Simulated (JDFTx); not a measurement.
**Run report: WC, geometry relaxation (part 1 of 2)**

The run: geometry relaxation of WC (2 atoms in the cell). Method and program: Kohn-Sham DFT of a periodic cell, PBEsol, PseudoDojo-SR-PBEsol-0.4.1-standard, no spin polarisation (JDFTx 1.7.0 (patched build)).

The structure derives from an entry of the Crystallography Open Database.

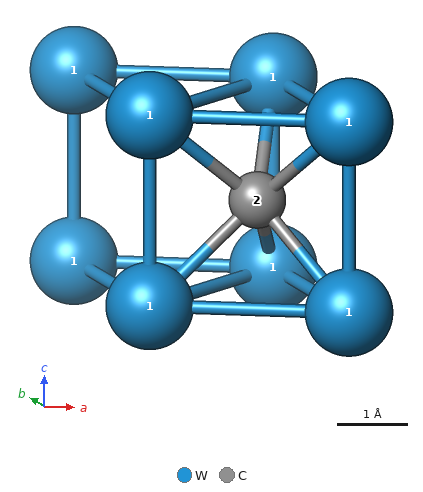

The input geometry (ball-and-stick view of the cell of the calculation, seen slightly off an axis; atoms are numbered from 1 in the order of the input).

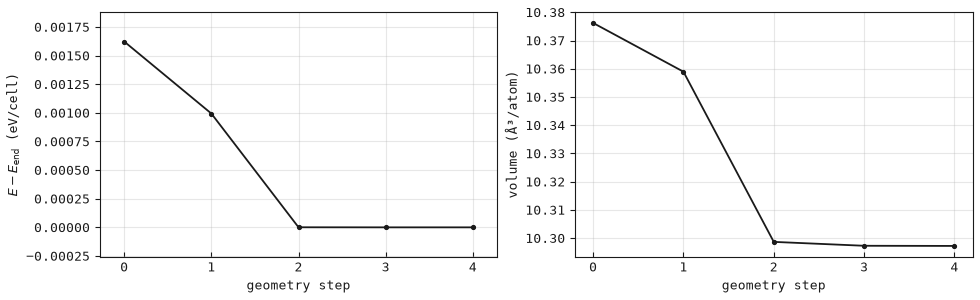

Progress of the relaxation, step by step (steps are counted from 0). The atoms keep their places relative to the cell (all moves are under 0.005 Å). The volume changes by −0.8 %, with a 2.907 → 2.900 Å (−0.2 %), b 2.906 → 2.900 Å (−0.2 %), c 2.837 → 2.827 Å (−0.3 %). Among the contacts that change: W1–W1 2.837 → 2.827 Å, W1–C2 2.197 → 2.191 Å. The space group stays P-6m2 (No. 187). The energy falls by 1.6 meV per cell of the calculation in 4 geometry steps. All forces vanish by symmetry, so only the cell relaxes. (Atoms are counted from 1 in the order of the input.)

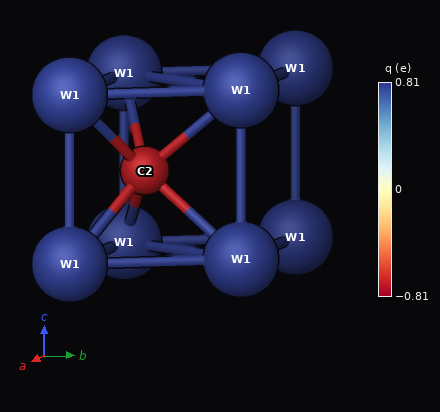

Löwdin charges, as the colour of each atom (ball-and-stick view of the cell of the calculation, seen slightly off an axis; atoms are numbered from 1 in the order of the input). By element: W +0.77 and C −0.69 e.

These pictures come from the run below.

The input:
```
lattice \
    2.9065000000    -1.4532500000     0.0000000000 \
    0.0000000000     2.5171028361     0.0000000000 \
    0.0000000000     0.0000000000     2.8366000000
latt-scale 1.889726124626 1.889726124626 1.889726124626
coords-type Lattice
ion W      0.0000000000     0.0000000000     0.0000000000 1
ion C      0.6666666667     0.3333333333     0.5000000000 1

ion-species pseudo/W.upf
ion-species pseudo/C.upf
elec-cutoff 41 328
elec-ex-corr gga-PBEsol
kpoint-folding 10 10 9
elec-smearing Fermi 0.0018374661
elec-n-bands 15
electronic-SCF nIterations 100 energyDiffThreshold 1e-09
electronic-minimize nIterations 30 energyDiffThreshold 1e-7
forces-output-coords Cartesian
lattice-minimize nIterations 40 energyDiffThreshold 1e-6

dump-name run.$VAR
dump End Ecomponents EigStats BandEigs Kpoints Forces Stress
```

Launched with:
```bash
jdftx -c 1 -i WC.in -o WC.out
```

The program's output:
```
*************** JDFTx 1.7.0 (patched build) ***************

Input parsed successfully to the following command list (including defaults):
[... the input with its defaults ...]

---------- Setting up symmetries ----------

Found 24 point-group symmetries of the bravais lattice
Found 12 space-group symmetries with basis
Applied RMS atom displacement 1.58555e-10 bohrs to make symmetries exact.

---------- Initializing the Grid ----------
R =
[      5.49249     -2.74624            0  ]
[            0      4.75663            0  ]
[            0            0       5.3604  ]
unit cell volume = 140.044
G =
[    1.14396   0.660465         -0  ]
[          0    1.32093          0  ]
[          0         -0    1.17215  ]
Minimum fftbox size, Smin = [  48  48  44  ]
Chosen fftbox size, S = [  48  48  48  ]

---------- Initializing tighter grid for wavefunction operations ----------
R =
[      5.49249     -2.74624            0  ]
[            0      4.75663            0  ]
[            0            0       5.3604  ]
unit cell volume = 140.044
G =
[    1.14396   0.660465         -0  ]
[          0    1.32093          0  ]
[          0         -0    1.17215  ]
Minimum fftbox size, Smin = [  32  32  32  ]
Chosen fftbox size, S = [  32  32  32  ]

---------- Exchange Correlation functional ----------
Initalized PBEsol GGA exchange.
Initalized PBEsol GGA correlation.

---------- Setting up pseudopotentials ----------
Width of ionic core gaussian charges (only for fluid interactions / plotting) set to 0

Reading pseudopotential file 'pseudo/W.upf':
  'W' pseudopotential, 'PBESOL' functional
  Generated using ONCVPSP code by D. R. Hamann
  14 valence electrons, 4 orbitals, 8 projectors, 1001 radial grid points, with lMax = 3
    5S    l: 0   occupation:  2.0   eigenvalue: -2.907164
    5P    l: 1   occupation:  6.0   eigenvalue: -1.588366
    5D    l: 2   occupation:  4.0   eigenvalue: -0.165815
    6S    l: 0   occupation:  2.0   eigenvalue: -0.211168
  Core radius for overlap checks: 2.00 bohrs.

Reading pseudopotential file 'pseudo/C.upf':
  'C' pseudopotential, 'PBESOL' functional
  Generated using ONCVPSP code by D. R. Hamann
  4 valence electrons, 2 orbitals, 4 projectors, 1001 radial grid points, with lMax = 1
    2S    l: 0   occupation:  2.0   eigenvalue: -0.501565
    2P    l: 1   occupation:  2.0   eigenvalue: -0.192331
  Core radius for overlap checks: 1.21 bohrs.

Initialized 2 species with 2 total atoms.

Folded 1 k-points by 10x10x9 to 900 k-points.

---------- Setting up k-points, bands, fillings ----------
Adding inversion symmetry to k-mesh for non-inversion-symmetric unit cell.
Reduced to 70 k-points under symmetry.
Computing the number of bands and number of electrons
Calculating initial fillings.
nElectrons:  18.000000   nBands: 15   nStates: 70

----- Setting up reduced wavefunction bases (one per k-point) -----
average nbasis = 1756.121 , ideal nbasis = 1756.046

---------- Setting up ewald sum ----------
Optimum gaussian width for ewald sums = 1.845697 bohr.
Real space sum over 1331 unit cells with max indices [  5  5  5  ]
Reciprocal space sum over 2197 terms with max indices [  6  6  6  ]

---------- Allocating electronic variables ----------
Initializing wave functions:  linear combination of atomic orbitals
Note: number of bands (15) exceeds available atomic orbitals (14)
W pseudo-atom occupations:   s ( 2 2 )  p ( 6 )  d ( 4 )
C pseudo-atom occupations:   s ( 2 )  p ( 2 )
	FillingsUpdate:  mu: +0.745617382  nElectrons: 18.000000
LCAOMinimize: Iter:   0  F: -74.6365018024128659  |grad|_K:  6.927e-03  alpha:  1.000e+00
	FillingsUpdate:  mu: +0.772937921  nElectrons: 18.000000
LCAOMinimize: Iter:   1  F: -74.7593064257118982  |grad|_K:  6.215e-04  alpha:  2.817e-01  linmin: -4.545e-01  cgtest:  9.336e-01
LCAOMinimize: Encountered beta<0, resetting CG.
[... 6 lines of inner loops ...]
LCAOMinimize: Iter:   4  F: -74.7602291383640676  |grad|_K:  1.091e-06  alpha:  3.759e-01  linmin:  2.052e-05  cgtest: -3.440e-05
	FillingsUpdate:  mu: +0.775115047  nElectrons: 18.000000
LCAOMinimize: Iter:   5  F: -74.7602291449343426  |grad|_K:  8.678e-08  alpha:  7.012e-01  linmin:  2.057e-03  cgtest: -8.944e-03
LCAOMinimize: Converged (|Delta F|<1.000000e-06 for 2 iters).

--------- Lattice Minimization ---------

-------- Electronic minimization -----------
Will mix electronic density at each iteration.
	FillingsUpdate:  mu: +0.775115047  nElectrons: 18.000000
	FillingsUpdate:  mu: +0.757610051  nElectrons: 18.000000
SCF: Cycle:  0   F: -74.823406972887597   dF: -6.318e-02   |Residual|: 6.666e-02   |deigs|: 8.348e-02
	FillingsUpdate:  mu: +0.753136582  nElectrons: 18.000000
SCF: Cycle:  1   F: -74.825135513991313   dF: -1.729e-03   |Residual|: 3.290e-02   |deigs|: 8.226e-03
	FillingsUpdate:  mu: +0.748793075  nElectrons: 18.000000
SCF: Cycle:  2   F: -74.825487323177711   dF: -3.518e-04   |Residual|: 5.021e-03   |deigs|: 6.916e-03
	FillingsUpdate:  mu: +0.749126918  nElectrons: 18.000000
SCF: Cycle:  3   F: -74.825502352668096   dF: -1.503e-05   |Residual|: 2.677e-03   |deigs|: 6.574e-04
	FillingsUpdate:  mu: +0.749442711  nElectrons: 18.000000
SCF: Cycle:  4   F: -74.825504428173289   dF: -2.076e-06   |Residual|: 9.231e-04   |deigs|: 5.352e-04
	FillingsUpdate:  mu: +0.749308298  nElectrons: 18.000000
SCF: Cycle:  5   F: -74.825505145839017   dF: -7.177e-07   |Residual|: 1.600e-04   |deigs|: 2.245e-04
	FillingsUpdate:  mu: +0.749305502  nElectrons: 18.000000
SCF: Cycle:  6   F: -74.825505254636298   dF: -1.088e-07   |Residual|: 1.134e-04   |deigs|: 2.119e-05
	FillingsUpdate:  mu: +0.749320703  nElectrons: 18.000000
SCF: Cycle:  7   F: -74.825505295942776   dF: -4.131e-08   |Residual|: 1.809e-05   |deigs|: 2.745e-05
	FillingsUpdate:  mu: +0.749322844  nElectrons: 18.000000
SCF: Cycle:  8   F: -74.825505307600281   dF: -1.166e-08   |Residual|: 6.932e-06   |deigs|: 4.485e-06
	FillingsUpdate:  mu: +0.749323428  nElectrons: 18.000000
SCF: Cycle:  9   F: -74.825505311817338   dF: -4.217e-09   |Residual|: 5.488e-06   |deigs|: 3.397e-06
	FillingsUpdate:  mu: +0.749322393  nElectrons: 18.000000
SCF: Cycle: 10   F: -74.825505313112444   dF: -1.295e-09   |Residual|: 2.384e-06   |deigs|: 2.737e-06
	FillingsUpdate:  mu: +0.749322166  nElectrons: 18.000000
SCF: Cycle: 11   F: -74.825505313577281   dF: -4.648e-10   |Residual|: 3.238e-06   |deigs|: 1.577e-06
	FillingsUpdate:  mu: +0.749322533  nElectrons: 18.000000
SCF: Cycle: 12   F: -74.825505313730133   dF: -1.529e-10   |Residual|: 9.710e-07   |deigs|: 1.750e-06
SCF: Converged (|Delta E|<1.000000e-09 for 2 iters).

Setting wave functions to eigenvectors of Hamiltonian
# Lattice vectors:
R =
[      5.49249     -2.74624            0  ]
[            0      4.75663            0  ]
[            0            0       5.3604  ]
unit cell volume = 140.044

# Strain tensor in Cartesian coordinates:
[            0            0            0  ]
[            0            0            0  ]
[            0            0            0  ]

# Stress tensor in Cartesian coordinates [Eh/a0^3]:
[  9.21606e-05            0            0  ]
[            0  9.21606e-05            0  ]
[            0            0  0.000136555  ]

# Ionic positions in lattice coordinates:
ion W   0.000000000016667  -0.000000000016667   0.000000000000000 1
ion C   0.666666666683333   0.333333333316667   0.500000000000000 1

# Forces in Cartesian coordinates:
force W   0.000000000000000  -0.000000000000000   0.000000000000000 1
force C   0.000000000000000   0.000000000000000   0.000000000000000 1

# Energy components:
   Eewald =      -66.0113243268795031
       EH =        8.7336107684324027
     Eloc =      -42.7752871180613070
      Enl =       12.4392407617200149
      Exc =      -18.6220355621432532
 Exc_core =        7.0287937259454640
       KE =       24.3815628393167678
-------------------------------------
     Etot =      -74.8254389116694227
       TS =        0.0000664020607118
-------------------------------------
        F =      -74.8255053137301331

LatticeMinimize: Iter:   0  F: -74.825505313730133  |grad|_K:  5.091e-03

#--- Lowdin population analysis ---
# oxidation-state W +0.774
# oxidation-state C -0.694

-------- Electronic minimization -----------
Will mix electronic density at each iteration.
	FillingsUpdate:  mu: +0.749322533  nElectrons: 18.000000
	FillingsUpdate:  mu: +0.750764980  nElectrons: 18.000000
SCF: Cycle:  0   F: -74.825527542070375   dF: -1.976e-07   |Residual|: 6.423e-04   |deigs|: 1.857e-06
	FillingsUpdate:  mu: +0.750722269  nElectrons: 18.000000
SCF: Cycle:  1   F: -74.825528390877508   dF: -8.488e-07   |Residual|: 1.666e-04   |deigs|: 1.109e-04
	FillingsUpdate:  mu: +0.750729995  nElectrons: 18.000000
SCF: Cycle:  2   F: -74.825528430824122   dF: -3.995e-08   |Residual|: 5.183e-05   |deigs|: 1.787e-05
	FillingsUpdate:  mu: +0.750732114  nElectrons: 18.000000
SCF: Cycle:  3   F: -74.825528432880574   dF: -2.056e-09   |Residual|: 8.884e-06   |deigs|: 2.829e-06
	FillingsUpdate:  mu: +0.750731895  nElectrons: 18.000000
SCF: Cycle:  4   F: -74.825528433369797   dF: -4.892e-10   |Residual|: 3.579e-06   |deigs|: 1.011e-06
	FillingsUpdate:  mu: +0.750732189  nElectrons: 18.000000
SCF: Cycle:  5   F: -74.825528433466744   dF: -9.695e-11   |Residual|: 1.429e-06   |deigs|: 6.438e-07
SCF: Converged (|Delta E|<1.000000e-09 for 2 iters).

Setting wave functions to eigenvectors of Hamiltonian
# Lattice vectors:
R =
[      5.48986     -2.74493            0  ]
[            0      4.75436            0  ]
[            0            0       5.3566  ]
unit cell volume = 139.811

# Strain tensor in Cartesian coordinates:
[ -0.000478594            0            0  ]
[            0 -0.000478594            0  ]
[            0            0 -0.000709138  ]

# Stress tensor in Cartesian coordinates [Eh/a0^3]:
[  7.23193e-05            0            0  ]
[            0  7.23193e-05            0  ]
[            0            0  0.000107293  ]
```
